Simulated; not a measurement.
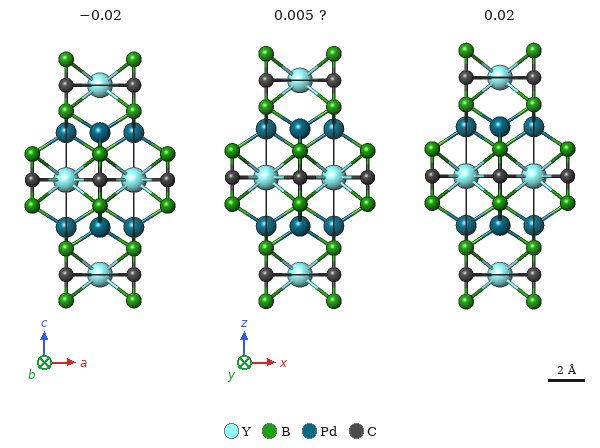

Energy scan for solid YB2Pd2C (I4/mmm), in which the cell is strained along z alone, with the atoms kept at their fractional coordinates. x, y and z are the Cartesian axes of the input. The picture is a ball-and-stick view of the conventional cell (2 times the calculation's cell), repeated 1 × 1 × 1 with one cell outlined, seen along the b axis. Lengths and directions refer to the drawn axes.

Method: DFT PBE, scalar-relativistic, plane waves, PAW. Set-up: plane-wave cutoff 420 eV; k-point mesh 18 × 18 × 18; occupations gaussian; smearing width 0.15 eV; no spin polarisation. Energies (free energies at the smearing named) are counted from the relaxed crystal.

| strain | E − E(ref) (meV/atom) |
| --- | --- |
| −0.020 | 6.74 |
| −0.015 | 3.74 |
| −0.010 | 1.63 |
| 0.000 | 0.00 |
| 0.005 | ? |
| 0.010 | 1.62 |
| 0.015 | 3.59 |
| 0.020 | 6.29 |

One row is withheld. What is its energy?

A straight line between the two neighbours gives 0.81 meV/atom. A cubic through the four nearest rows (−0.010, 0.000, 0.010, 0.015) gives, with Lagrange weights, (−0.0500)(1.63) + (0.5000)(0.00) + (0.7500)(1.62) + (−0.2000)(3.59) = 0.42 meV/atom. The calculation gives 0.42 meV/atom, so the cubic is right to the digits shown and the straight line 0.39 meV/atom too high, as the curve bends upwards here.

The whole profile:

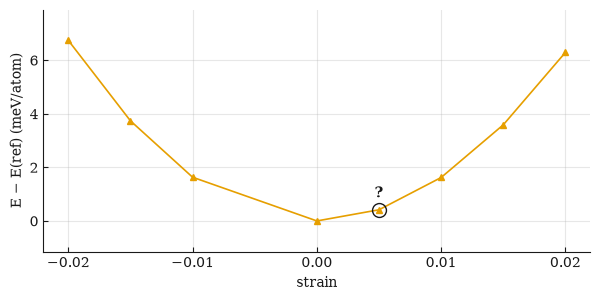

Time and hardware: 8 of the runs behind this (PBE single point; inputs of 6 atoms) needed 53 to 85 s of wall time each (median 55 s), on one thread of Arm Neoverse V1. Launch command: `dft run input.yaml --threads 1 --pin off --max-ram 2560MiB --backend cpu --events-out ev --progress --plain --runs-dir out`. The hosts were shared, and the program was a development build.
